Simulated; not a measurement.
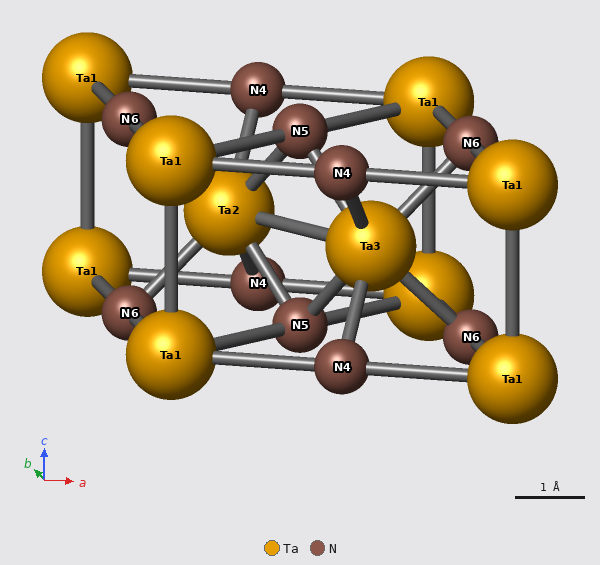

**Figure 1.** The input geometry of run A (ball-and-stick view of the cell of the calculation, seen slightly off an axis; atoms are numbered from 1 in the order of the input). An atom can appear more than once, as a periodic image.

## From TaN to TaAs

System: TaN (6 atoms in the cell).
Method of run A: DFT PBEsol, scalar-relativistic, plane waves, PAW, no spin polarisation.
System of run B: TaAs (P6/mmm, 6 atoms in the cell).

On run A: The structure derives from an entry of the Crystallography Open Database. On run B: The structure was made by swapping elements on the sites of another compound; it need not be a known phase. It belongs to a series of runs on one base structure; here: N -> As on all its sites. Text and figures count atoms from 1; the logs count them from 0 in places.

### Input file, run A
```yaml
crystal:
  lattice:
    - [5.1849992558, 0.0, 0.0]
    - [-2.5924996279, 4.4903410741, 0.0]
    - [0.0, 0.0, 2.908]
  atoms:
    - { symbol: Ta, position: [0.0, 0.0, 0.0] }
    - { symbol: Ta, position: [0.3333333333, 0.6666666667, 0.5] }
    - { symbol: Ta, position: [0.6666666667, 0.3333333333, 0.5] }
    - { symbol: "N", position: [0.5, 0.0, 0.0] }
    - { symbol: "N", position: [0.5, 0.5, 0.0] }
    - { symbol: "N", position: [0.0, 0.5, 0.0] }
basis:
  ecutwfc: 420
kpoints:
  mp_grid: { grid: [6, 6, 6] }
hamiltonian:
  xc: pbesol
scf:
  occupations: { method: gaussian, width: 0.1 }
output:
  forces: true
  stress: true
  eigenvalues: true
```

Launched with:
```bash
dft run input.yaml --threads 1 --pin off --max-ram 2560MiB --backend cpu --events-out ev --progress --plain --runs-dir out
```

Hardware: 1 thread of Intel Xeon @ 2.50GHz (Skylake/Cascade Lake), 192 GiB of memory available, shared host.

### Output, shortened to warnings, some set-up lines, iterations and results (run A)
```
Basis set: ecut = 420 eV, 1287 PW (Γ), exchange–correlation on 72×72×40 points (8 copies of the dense FFT grid, shifted against one another)
Symmetry: 24 space group operations
k-points: 28 of 216
Initial density: superposition of atomic densities (neutral atoms: chi_scale 0, normalization atom), corrected by the library's trained network
[...]
SCF iter   1: F=—  HF=-30560.247324 eV  |F-HF|=—  |Δ(HF+E_count)|=         —  Δρ=1.29e-2  dr2=1.40e-1  ethr=1.77e-3  ⟨swp⟩=5.2  Hψ=3740  notcnv=0
SCF iter   2: F=—  HF=-30560.222986 eV  |F-HF|=—  |Δ(HF+E_count)|=   2.43e-2  Δρ=4.55e-3  dr2=9.54e-3  ethr=2.59e-4  ⟨swp⟩=2.0  Hψ=1352  notcnv=0  defer=10
SCF iter   3: F=—  HF=-30560.221164 eV  |F-HF|=—  |Δ(HF+E_count)|=   1.82e-3  Δρ=2.48e-3  dr2=2.98e-3  ethr=1.77e-5  ⟨swp⟩=2.3  Hψ=1214  notcnv=0  defer=10
SCF iter   4: F=—  HF=-30560.220471 eV  |F-HF|=—  |Δ(HF+E_count)|=   6.93e-4  Δρ=3.81e-4  dr2=8.76e-5  ethr=5.51e-6  ⟨swp⟩=2.3  Hψ=1444  notcnv=0  defer=10
SCF iter   5: F=—  HF=-30560.220500 eV  |F-HF|=—  |Δ(HF+E_count)|=   2.89e-5  Δρ=1.22e-4  dr2=7.00e-6  ethr=1.62e-7  ⟨swp⟩=2.0  Hψ=1304  notcnv=0  defer=10
SCF iter   6: F=—  HF=-30560.220499 eV  |F-HF|=—  |Δ(HF+E_count)|=   7.49e-7  Δρ=2.23e-5  dr2=2.48e-7  ethr=1.30e-8  ⟨swp⟩=2.4  Hψ=1334  notcnv=0  defer=10
SCF iter   7: F=-30560.220499 eV  HF=-30560.220499 eV  |F-HF|=2.80e-10  |Δ(HF+E_count)|=   2.71e-8  Δρ=2.26e-6  dr2=2.00e-9  ethr=1.85e-10  ⟨swp⟩=9.4  Hψ=3850  notcnv=0
SCF 1 converged in 7 iterations: F = -30560.220499 eV  dr2 = 2.00e-9
SCF converged after 7 iterations
Free energy (F): -30560.220499 eV
Harris-Foulkes:  -30560.220499 eV  (|F-HF|=2.80e-10)
Internal energy: -30560.216359 eV  (E = F + TS)
E sigma→0 (E₀):  -30560.218429 eV
Entropy (-TS):   -0.004141 eV (-0.690 meV/atom)
Fermi energy:    19.509208 eV
--- Per-component energies (eV) ---
  E_band       = -219.262818
  E_kinetic    = 1498.164894
  E_local      = -2067.951541  (includes V_loc(G=0)·N_el)
  E_nonlocal   = 188.963137
  E_hartree    = 705.010907
  E_xc         = -832.814160
  E_vxc        = -843.825523  (∫ρ·V_xc dr)
  E_paw        = -25186.114717  (= ΣΔE_a)
  E_vpaw       = -404.636826  (= ΣTr[D̂ρ^β])
  E_aug_tail   = 0.000845  (compensation charges beyond the density's cutoff)
  E_ewald      = -4866.200960
  E_core_change = 0.725236  (= ΣΔE_core)
  E_smearing   = -0.004141  (= −TS)
  E_closure    = 0.000000  (closes the sum)
  Σ components = -30560.220499   (vs F -30560.220499, Δ=0.00e0)
--- Forces (eV/Å), atoms counted from 1 ---
  atom   1  Ta    -0.00000000     0.00000000     0.00000000
  atom   2  Ta     0.00000000    -0.00000000    -0.00000000
  atom   3  Ta     0.00000000     0.00000000     0.00000000
  atom   4  N     -0.00000000    -0.00000000    -0.00000000
  atom   5  N      0.00000000     0.00000000    -0.00000000
  atom   6  N      0.00000000     0.00000000     0.00000000
  max |Σ_I F_I| component: 1.85e-17 eV/Å
--- Stress (GPa, compression-positive) ---
        2.879089       0.000000       0.000000
       -0.000000       2.879089       0.000000
        0.000000       0.000000       0.107630
  P = ⅓ Tr σ = 1.9553 GPa (19.553 kbar)
```

The input of run B differs as follows (lines with − go, lines with + come):
```diff
-    - [5.1849992558, 0.0, 0.0]
-    - [-2.5924996279, 4.4903410741, 0.0]
-    - [0.0, 0.0, 2.908]
+    - [5.8813030914, 0.0, 0.0]
+    - [-2.9406515457, 5.0933578845, 0.0]
+    - [0.0, 0.0, 3.2808038677]
-    - { symbol: "N", position: [0.5, 0.0, 0.0] }
-    - { symbol: "N", position: [0.5, 0.5, 0.0] }
-    - { symbol: "N", position: [0.0, 0.5, 0.0] }
+    - { symbol: As, position: [0.5, 0.0, 0.0] }
+    - { symbol: As, position: [0.5, 0.5, 0.0] }
+    - { symbol: As, position: [0.0, 0.5, 0.0] }
```

How does run B compare with run A?

The total energies belong to different systems, so their difference says nothing on which is more stable or more accurate. The pressure goes from 1.96 to 38.46 GPa. The volume per atom goes from 11.28 to 16.38 Å³. The number of SCF iterations is the same. The plane waves at Γ go from 1287 to 1907. On the same kind of shared host run B took about 1.8 times as long.

### Output, shortened to warnings, some set-up lines, iterations and results (run B)
```
Basis set: ecut = 420 eV, 1907 PW (Γ), exchange–correlation on 80×80×48 points (8 copies of the dense FFT grid, shifted against one another)
Symmetry: 24 space group operations
k-points: 28 of 216
Initial density: superposition of atomic densities (neutral atoms: chi_scale 0, normalization atom), corrected by the library's trained network
[...]
SCF iter   1: F=—  HF=-43853.078688 eV  |F-HF|=—  |Δ(HF+E_count)|=         —  Δρ=8.19e-3  dr2=1.11e-1  ethr=1.77e-3  ⟨swp⟩=5.9  Hψ=5708  notcnv=0
SCF iter   2: F=—  HF=-43853.062173 eV  |F-HF|=—  |Δ(HF+E_count)|=   1.65e-2  Δρ=4.72e-3  dr2=3.72e-2  ethr=1.33e-4  ⟨swp⟩=1.0  Hψ=1652  notcnv=0
SCF iter   3: F=—  HF=-43853.053411 eV  |F-HF|=—  |Δ(HF+E_count)|=   8.76e-3  Δρ=6.11e-4  dr2=5.63e-4  ethr=4.43e-5  ⟨swp⟩=2.0  Hψ=1785  notcnv=0
SCF iter   4: F=—  HF=-43853.053054 eV  |F-HF|=—  |Δ(HF+E_count)|=   3.57e-4  Δρ=3.45e-4  dr2=1.44e-4  ethr=6.71e-7  ⟨swp⟩=2.0  Hψ=2452  notcnv=0
SCF iter   5: F=—  HF=-43853.052999 eV  |F-HF|=—  |Δ(HF+E_count)|=   5.46e-5  Δρ=1.06e-4  dr2=1.50e-5  ethr=1.71e-7  ⟨swp⟩=2.0  Hψ=2460  notcnv=0
SCF iter   6: F=—  HF=-43853.052984 eV  |F-HF|=—  |Δ(HF+E_count)|=   1.52e-5  Δρ=2.45e-5  dr2=8.84e-7  ethr=1.78e-8  ⟨swp⟩=2.0  Hψ=1594  notcnv=0  defer=1
SCF iter   7: F=-43853.052984 eV  HF=-43853.052984 eV  |F-HF|=1.28e-8  |Δ(HF+E_count)|=   1.65e-7  Δρ=5.19e-6  dr2=3.26e-8  ethr=1.19e-10  ⟨swp⟩=9.5  Hψ=5724  notcnv=0
SCF 1 converged in 7 iterations: F = -43853.052984 eV  dr2 = 3.26e-8
SCF converged after 7 iterations
Free energy (F): -43853.052984 eV
Harris-Foulkes:  -43853.052984 eV  (|F-HF|=1.28e-8)
Internal energy: -43853.031815 eV  (E = F + TS)
E sigma→0 (E₀):  -43853.042399 eV
Entropy (-TS):   -0.021169 eV (-3.528 meV/atom)
Fermi energy:    18.471727 eV
--- Per-component energies (eV) ---
  E_band       = -747.211351
  E_kinetic    = 1448.187617
  E_local      = -6739.761771  (includes V_loc(G=0)·N_el)
  E_nonlocal   = -1946.116526
  E_hartree    = 3507.866210
  E_xc         = -901.722276
  E_vxc        = -868.325693  (∫ρ·V_xc dr)
  E_paw        = -30200.798620  (= ΣΔE_a)
  E_vpaw       = 343.077760  (= ΣTr[D̂ρ^β])
  E_aug_tail   = 0.000468  (compensation charges beyond the density's cutoff)
  E_ewald      = -9024.227142
  E_core_change = 3.540225  (= ΣΔE_core)
  E_smearing   = -0.021169  (= −TS)
  E_closure    = -0.000000  (closes the sum)
  Σ components = -43853.052984   (vs F -43853.052984, Δ=0.00e0)
--- Forces (eV/Å), atoms counted from 1 ---
  atom   1  Ta    -0.00000000    -0.00000000     0.00000000
  atom   2  Ta    -0.00000000    -0.00000000     0.00000000
  atom   3  Ta    -0.00000000     0.00000000     0.00000000
  atom   4  As     0.00000000     0.00000000     0.00000000
  atom   5  As     0.00000000     0.00000000     0.00000000
  atom   6  As     0.00000000    -0.00000000     0.00000000
  max |Σ_I F_I| component: 6.48e-17 eV/Å
--- Stress (GPa, compression-positive) ---
       31.768762       0.000000       0.000000
       -0.000000      31.768762       0.000000
        0.000000       0.000000      51.850104
  P = ⅓ Tr σ = 38.4625 GPa (384.625 kbar)
```

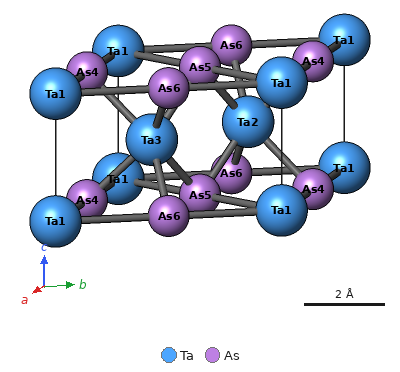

**Figure 2.** The input structure of run B (ball-and-stick view of the cell of the calculation, seen slightly off an axis; atoms are numbered from 1 in the order of the input). An atom can appear more than once, as a periodic image.

### The two runs side by side

| quantity | run A | run B |
| --- | --- | --- |
| outcome | converged | converged |
| free energy per atom (eV) | −5093.3701 | −7308.8422 |
| energy per atom, smearing taken to zero (eV) | −5093.3697 | −7308.8404 |
| gap on the mesh (eV) | 0.00 | 0.00 |
| pressure (GPa) | 1.96 | 38.46 |
| volume per atom (Å³) | 11.28 | 16.38 |
| largest force (eV/Å) | 0.000 | 0.000 |
| SCF iterations | 7 | 7 |
| irreducible k-points | 28 | 28 |
| plane waves at Γ | 1287 | 1907 |
| wall time (shared host) | 4.5 s | 8.2 s |

For both runs: Spin–orbit coupling is left out, which matters for Ta. For run B: The cell is under a pressure of 38 GPa at this level, so it is not at its volume of zero pressure.
